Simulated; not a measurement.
Geometry relaxation, with input and output: Zn₁₇CuO₁₈ (charge −1) (part 1 of 3)

Zn₁₇CuO₁₈ (defect cell, 36 atoms in the cell, total charge −1), computed with DFT PBEsol, scalar-relativistic, plane waves, PAW, no spin polarisation.

The structure derives from a Materials Project entry. It belongs to a series of runs on one base structure; here: Cu_Zn, charge -1, atoms relaxed at the host's cell. Figures and captions count atoms from 1; the log counts them from 0 in places.

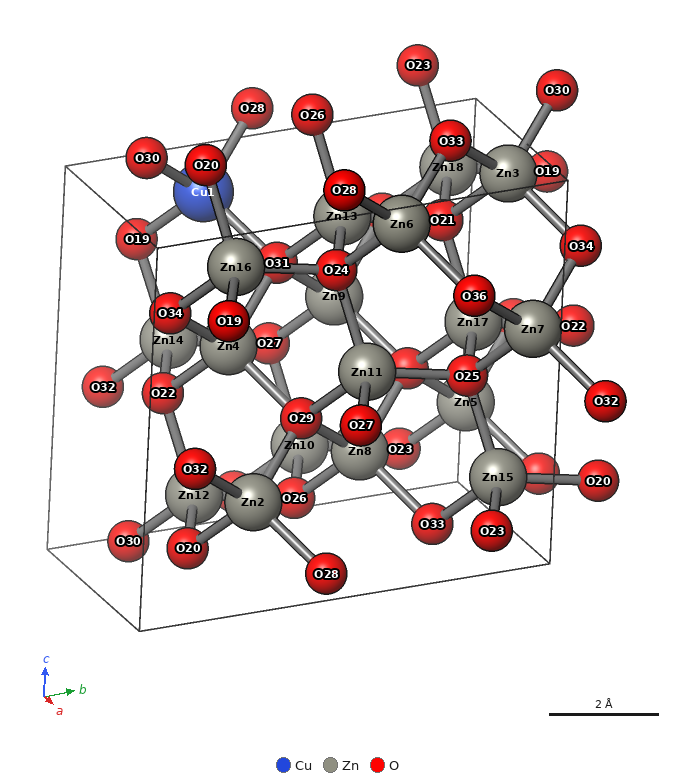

The starting structure (ball-and-stick view of the cell of the calculation, seen slightly off an axis; bonded neighbours outside the cell are drawn too; atoms are numbered from 1 in the order of the input). An atom can appear more than once, as a periodic image. Near neighbours in the periodic cell (some may lie outside the picture): Cu has 4 O at 1.97 to 2.01 Å; Zn has 4 O at 1.96 to 1.98 Å; O has 1 Cu at 1.97 to 2.01 Å and 3 Zn at 1.96 to 1.97 Å; O has 4 Zn at 1.97 to 1.98 Å.

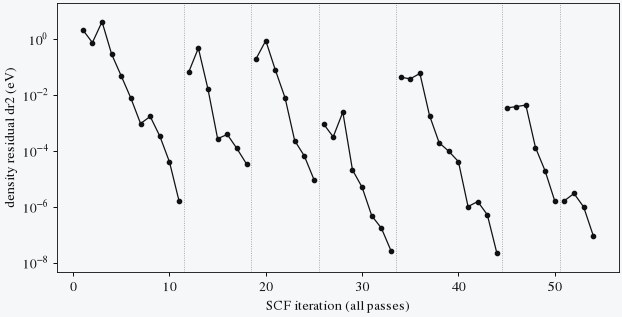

Convergence of the self-consistent field: density residual dr2 against the SCF iteration. The dotted lines part the SCF passes of the relaxation: geometry steps, rejected trials and re-solves on a re-selected basis. The 7 passes take 4 to 11 iterations each, 54 in all.

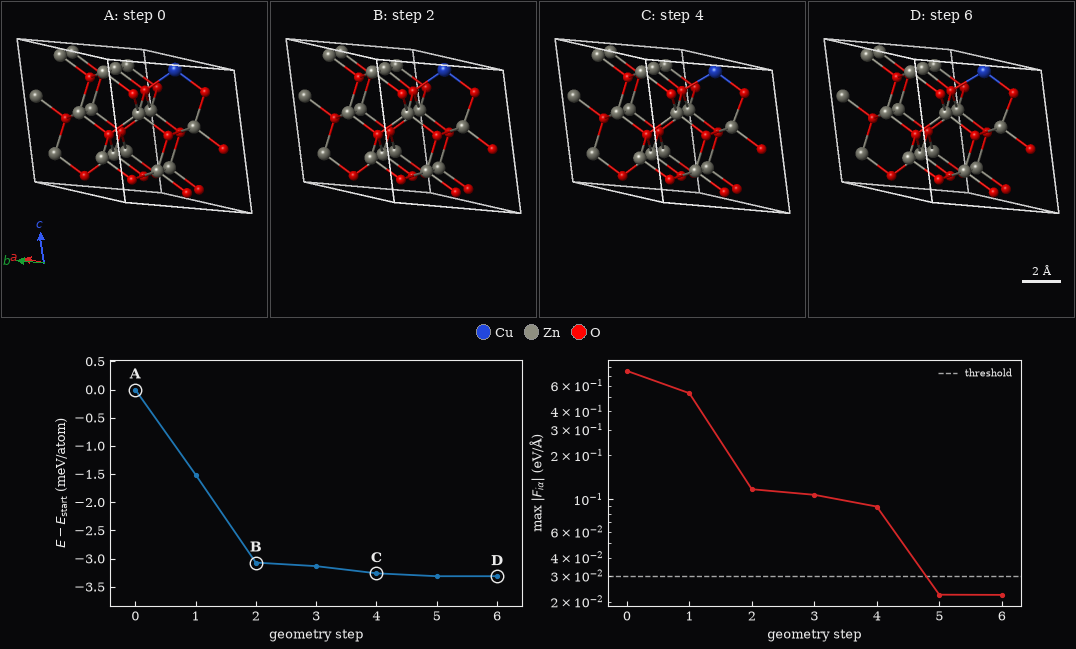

Frames of the relaxation (ball-and-stick view of the cell of the calculation, seen at an oblique angle) above the curves, on which the letters mark them (the first geometry is step 0 here and step 1 in the log).

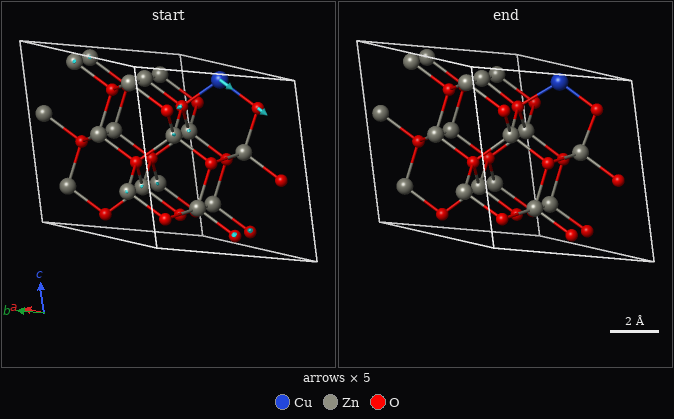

Before (left) and after (right) the relaxation, at one scale (ball-and-stick view of the cell of the calculation, seen at an oblique angle). The teal arrows give the displacements, magnified 5 times. After 6 geometry steps the energy has fallen by 3.3 meV per atom. The largest force component goes from 0.76 to 0.022 eV/Å. Cu1 moves most: 0.14 Å. Largest moves by element: Cu 0.14 Å, O 0.10 Å, Zn 0.02 Å. The cell stays as it was. Distances before and after: Cu1–O28 1.970 → 2.072 Å, Cu1–O19 2.007 → 1.966 Å, Zn10–O28 1.970 → 1.936 Å, Zn2–O28 1.967 → 1.934 Å. Among the angles that change: O28–Cu1–O30 109.5° → 105.2°, O19–Cu1–O28 109.4° → 113.5°, Cu1–O31–Zn4 109.8° → 106.2°. (Atoms are counted from 1 in the order of the input.)

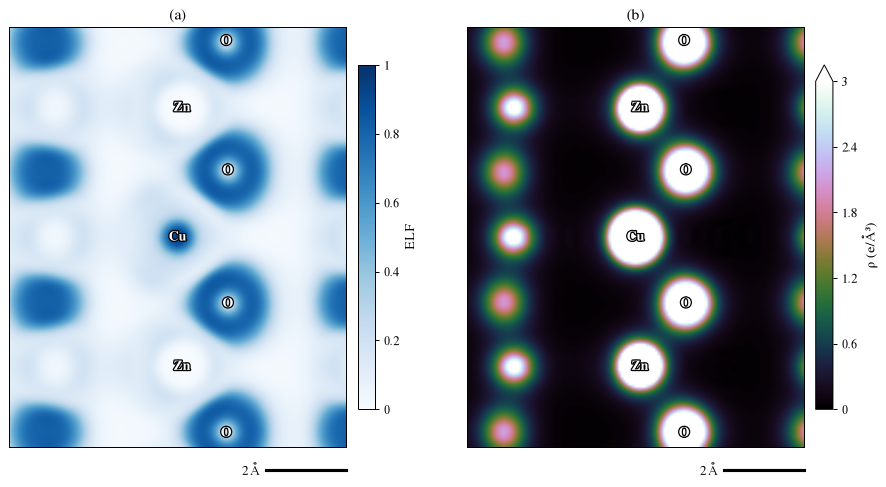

(a) electron localisation function; (b) valence electron density on the (011) plane of the calculation cell. The section cuts through Cu, Zn and O sites. Zn–O (1.93 Å): ρ at the midpoint is about 0.66 e/Å³; the ELF is about 0.25 at the midpoint. Zn–O (1.98 Å): ρ at the midpoint is about 0.59 e/Å³; the ELF is about 0.25 at the midpoint. Cu–O (2.07 Å): ρ at the midpoint is about 0.48 e/Å³; the ELF is about 0.15 at the midpoint. Away from the nuclei the density in this plane falls to 0.005 e/Å³ at its lowest. The strong features right at Cu lie inside the PAW spheres (semicore, d or f shells) and say nothing about bonding. The fields are those of the smooth PAW valence density.

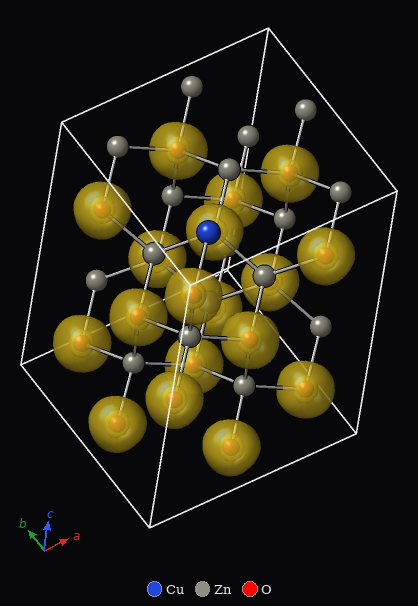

Isosurface of the electron localisation function at 0.7 (yellow), seen at an oblique angle. Core shells and regions of very low density are left out. Sticks mark near contacts. The outline is the calculation cell. Profiles from the grid: Zn–O (1.93 Å): the ELF is about 0.25 at the midpoint. Cu–O (1.97 Å): the ELF is about 0.15 at the midpoint.

These pictures come from the run below.

## Input
```yaml
crystal:
  lattice:
    - [4.8457751264, -2.7977095737, -5.2139362918]
    - [-4.8457751264, -2.7977095736, -5.2139362918]
    - [0.0, 5.5954191473, -5.2139362918]
  atoms:
    - { symbol: Cu, position: [0.2767375162, 0.2767375162, 0.9434041829] }
    - { symbol: Zn, position: [0.9449940914, 0.2778546901, 0.2763903173] }
    - { symbol: Zn, position: [0.6097236507, 0.9449940914, 0.9445213568] }
    - { symbol: Zn, position: [0.6097236507, 0.2778546901, 0.611660758] }
    - { symbol: Zn, position: [0.2778546901, 0.9449940914, 0.2763903173] }
    - { symbol: Zn, position: [0.9449940914, 0.6097236507, 0.9445213568] }
    - { symbol: Zn, position: [0.9443267909, 0.9443267909, 0.6109934576] }
    - { symbol: Zn, position: [0.6119858922, 0.6119858922, 0.2786525589] }
    - { symbol: Zn, position: [0.2778546901, 0.6097236507, 0.611660758] }
    - { symbol: Zn, position: [0.2233691475, 0.5550886769, 0.2217553436] }
    - { symbol: Zn, position: [0.8892588817, 0.5552323809, 0.5559255484] }
    - { symbol: Zn, position: [0.5550886769, 0.2233691475, 0.2217553436] }
    - { symbol: Zn, position: [0.5550886769, 0.5550886769, 0.8900358141] }
    - { symbol: Zn, position: [0.2214684985, 0.2214684985, 0.5551790919] }
    - { symbol: Zn, position: [0.8892588817, 0.8892588817, 0.2218990476] }
    - { symbol: Zn, position: [0.8885124252, 0.2214684985, 0.8881351651] }
    - { symbol: Zn, position: [0.5552323809, 0.8892588817, 0.5559255484] }
    - { symbol: Zn, position: [0.2214684985, 0.8885124252, 0.8881351651] }
    - { symbol: O, position: [0.1484541859, 0.1484541859, 0.8151208526] }
    - { symbol: O, position: [0.8177526718, 0.1517651418, 0.1509712185] }
    - { symbol: O, position: [0.4843045518, 0.8177526718, 0.8184318085] }
    - { symbol: O, position: [0.4843045518, 0.1517651418, 0.4844193385] }
    - { symbol: O, position: [0.1517651418, 0.8177526718, 0.1509712185] }
    - { symbol: O, position: [0.8177526718, 0.4843045518, 0.8184318085] }
    - { symbol: O, position: [0.817714935, 0.817714935, 0.4843816016] }
    - { symbol: O, position: [0.4858673061, 0.4858673061, 0.1525339728] }
    - { symbol: O, position: [0.1517651418, 0.4843045518, 0.4844193385] }
    - { symbol: O, position: [0.0972490183, 0.4292580315, 0.0959246981] }
    - { symbol: O, position: [0.7628217952, 0.4284078988, 0.4294884619] }
    - { symbol: O, position: [0.4292580315, 0.0972490183, 0.0959246981] }
    - { symbol: O, position: [0.4292580315, 0.4292580315, 0.763915685] }
    - { symbol: O, position: [0.095315219, 0.095315219, 0.4277373689] }
    - { symbol: O, position: [0.7628217952, 0.7628217952, 0.0950745655] }
    - { symbol: O, position: [0.7610707022, 0.095315219, 0.7619818856] }
    - { symbol: O, position: [0.4284078988, 0.7628217952, 0.4294884619] }
    - { symbol: O, position: [0.095315219, 0.7610707022, 0.7619818856] }
  host:
    lattice:
      - [3.2305167509, 0.0, 0.0]
      - [-1.6152583754, 2.7977095737, 0.0]
      - [0.0, 0.0, 5.2139362918]
    atoms:
      - { symbol: Zn, position: [0.6666666667, 0.3333333333, 0.5006385777] }
      - { symbol: Zn, position: [0.3333333333, 0.6666666667, 0.0006385777] }
      - { symbol: O, position: [0.6666666667, 0.3333333333, 0.8796714223] }
      - { symbol: O, position: [0.3333333333, 0.6666666667, 0.3796714223] }
total_charge: -1
basis:
  ecutwfc: 420
  xc_grid: 2
kpoints:
  mp_grid: { grid: [2, 2, 2], shift: [0.5, 0.5, 0.5] }
hamiltonian:
  xc: pbesol
scf:
  occupations: { method: gaussian, width: 0.02 }
output:
  forces: true
  stress: false
  eigenvalues: true
  charged_corrections:
    defect_position: [0.27756492, 0.27756492, 0.94423159]
    epsilon: [[10.1303, 0.0, 0.0], [0.0, 10.1303, 0.0], [0.0, 0.0, 10.993]]
  write_density: true
  write_potential: true
  elf: true
  volumetric_format: npy
relax:
  adjacent_minimum: "off"
  f_tol: 0.03
  max_steps: 40
```

Command:
```bash
dft run input.yaml --threads 8 --pin off --max-ram 16384MiB --backend cpu --events-out ev --progress --plain --runs-dir out
```

## The program's output
```
Engine: dft, aarch64-unknown-linux-gnu
Pseudopotentials: kind: paw
Pseudopotential: Cu, paw, valence charge 19, recommended cutoff 420 eV (normal), Cu.paw
Pseudopotential: Zn, paw, valence charge 12, recommended cutoff 420 eV (normal), Zn.paw
Pseudopotential: O, paw, valence charge 6, recommended cutoff 420 eV (normal), O.paw
Functional definition: PBEsol
  exchange = pbesol_x
  correlation = pbesol_c
Crystal: 36 atoms, lattice volume = 424.114 Å³
Basis set: ecut = 420 eV, 8291 PW (Γ), exchange–correlation on 108×108×108 points (8 copies of the dense FFT grid, shifted against one another)
Bands: 202, of which v1, the nominal top of the filled ones, is band 166 counted from 1 (165 counted from 0)
Symmetry: 6 space group operations
Space group: R3m (ITA 160), of the structure as read, at distance tolerance 7.5e-5 Å
k-points: 2 of 8 (time reversal used)
Non-local potential: Cu, projectors of the file, l = 0: 3, l = 1: 2, l = 2: 3, l = 3: 1
Non-local potential: Zn, projectors of the file, l = 0: 2, l = 1: 2, l = 2: 3, l = 3: 1
Non-local potential: O, projectors of the file, l = 0: 2, l = 1: 2, l = 2: 1
PAW form: soft (Blöchl's): semilocal exchange-correlation on the pseudo side does not see the compensation charge
PAW frozen core: Cu, regenerated for the run's functional, and the local potential with it (the file was generated under x = pbe(κ = 0.804, μ = 0.2195149727645171), c = pbe(β = 0.06672455060314922))
PAW frozen core: Zn, regenerated for the run's functional, and the local potential with it (the file was generated under x = pbe(κ = 0.804, μ = 0.2195149727645171), c = pbe(β = 0.06672455060314922))
PAW frozen core: O, regenerated for the run's functional, and the local potential with it (the file was generated under x = pbe(κ = 0.804, μ = 0.2195149727645171), c = pbe(β = 0.06672455060314922))
PAW one-centre angular grid: Cu, 590 points (default); XC on 64 Gauss nodes
PAW one-centre angular grid: Zn, 590 points (default); XC on 64 Gauss nodes
PAW one-centre angular grid: O, 110 points (default); XC on 64 Gauss nodes
Initial density: superposition of atomic densities (neutral atoms scaled as one to the charged cell's electrons: chi_scale 0, normalization atom), corrected by the library's trained network
Initial wavefunctions: pseudopotential atomic-orbital guess
Functional: x = pbesol(κ = 0.804, μ = 0.12345679012345678), c = pbesol(β = 0.046)
SCF iter   1: F=—  HF=-72455.740421 eV  |F-HF|=—  |Δ(HF+E_count)|=         —  Δρ=2.82e-2  dr2=2.18e0  ethr=1.77e-3  ⟨swp⟩=6.0  Hψ=1544  notcnv=0  defer=2
preconditioner: auto → Resta (q_TF=auto, 2.619 Å⁻¹)  ε∞=8.0  [insulator: Δε(μ)=0.228 eV  Ē_g=12.257 eV  σ=0.020 eV  W_gap=1.00  n_scr=130 (ndim 8)  ℏωp=32.5 eV  f_vac=0.036  D(μ)=0.00/eV (n_scr^D=0)  ε∞_Penn≈8.0]
SCF iter   2: F=—  HF=-72455.188185 eV  |F-HF|=—  |Δ(HF+E_count)|=   5.52e-1  Δρ=1.37e-2  dr2=7.58e-1  ethr=6.57e-4  ⟨swp⟩=2.0  Hψ=809  notcnv=0  defer=59
SCF iter   3: F=—  HF=-72455.238420 eV  |F-HF|=—  |Δ(HF+E_count)|=   5.02e-2  Δρ=3.34e-2  dr2=4.24e0  ethr=2.28e-4  ⟨swp⟩=3.0  Hψ=692  notcnv=0  defer=59  recentre
SCF iter   4: F=—  HF=-72455.088685 eV  |F-HF|=—  |Δ(HF+E_count)|=   1.50e-1  Δρ=7.89e-3  dr2=2.90e-1  ethr=2.28e-4  ⟨swp⟩=2.0  Hψ=811  notcnv=0  defer=59
SCF iter   5: F=—  HF=-72455.060355 eV  |F-HF|=—  |Δ(HF+E_count)|=   2.83e-2  Δρ=2.90e-3  dr2=4.80e-2  ethr=8.73e-5  ⟨swp⟩=2.0  Hψ=484  notcnv=0  defer=59
SCF iter   6: F=—  HF=-72455.060471 eV  |F-HF|=—  |Δ(HF+E_count)|=   1.16e-4  Δρ=1.25e-3  dr2=7.69e-3  ethr=1.45e-5  ⟨swp⟩=3.0  Hψ=641  notcnv=0  defer=59
SCF iter   7: F=—  HF=-72455.059967 eV  |F-HF|=—  |Δ(HF+E_count)|=   5.04e-4  Δρ=5.46e-4  dr2=9.57e-4  ethr=2.32e-6  ⟨swp⟩=2.0  Hψ=355  notcnv=0  defer=59
SCF iter   8: F=—  HF=-72455.060135 eV  |F-HF|=—  |Δ(HF+E_count)|=   1.68e-4  Δρ=6.56e-4  dr2=1.72e-3  ethr=2.88e-7  ⟨swp⟩=2.0  Hψ=641  notcnv=0  defer=59
SCF iter   9: F=—  HF=-72455.060064 eV  |F-HF|=—  |Δ(HF+E_count)|=   7.09e-5  Δρ=2.68e-4  dr2=3.39e-4  ethr=2.88e-7  ⟨swp⟩=2.0  Hψ=407  notcnv=0  defer=59
SCF iter  10: F=—  HF=-72455.060046 eV  |F-HF|=—  |Δ(HF+E_count)|=   1.79e-5  Δρ=8.93e-5  dr2=4.06e-5  ethr=1.02e-7  ⟨swp⟩=2.0  Hψ=355  notcnv=0  defer=59
SCF iter  11: F=-72455.060043 eV  HF=-72455.060044 eV  |F-HF|=1.17e-6  |Δ(HF+E_count)|=   2.10e-6  Δρ=2.07e-5  dr2=1.59e-6  ethr=6.78e-9  ⟨swp⟩=16.5  Hψ=4312  notcnv=0
SCF 1 converged in 11 iterations: F = -72455.060043 eV  dr2 = 1.59e-6
  greatest PAW one-centre occupation: 1.000 electrons in one spin orbital (limit 2), on the Cu atom at site 0 (counted from 0), in its partial waves of l = 0
relax step   1: F+E_penalty+E_count = -72455.06004262 eV  Δ(F+E_penalty+E_count) = +0.000e0 eV  max|allowed force component| = 7.554e-1 eV/Å  Δτ_max = 0.0000 Å  (11 SCF iters, dr2 threshold 2.25e-5 eV, accepted)
Initial density: handed on by an earlier stage of this run
Initial wavefunctions: those handed on with the density
iter 1 solved again at ethr=2.01e-5 eV; its pass at ethr=3.10e-3 eV (dr2=6.66e-2 eV) is discarded
```

Cost: the PBEsol relaxation behind this (36 atoms in its input) needed 71 s of wall time on 8 threads of Arm Neoverse N1, with a peak memory of 1.3 GiB. The machine was shared, and the program was a development build.
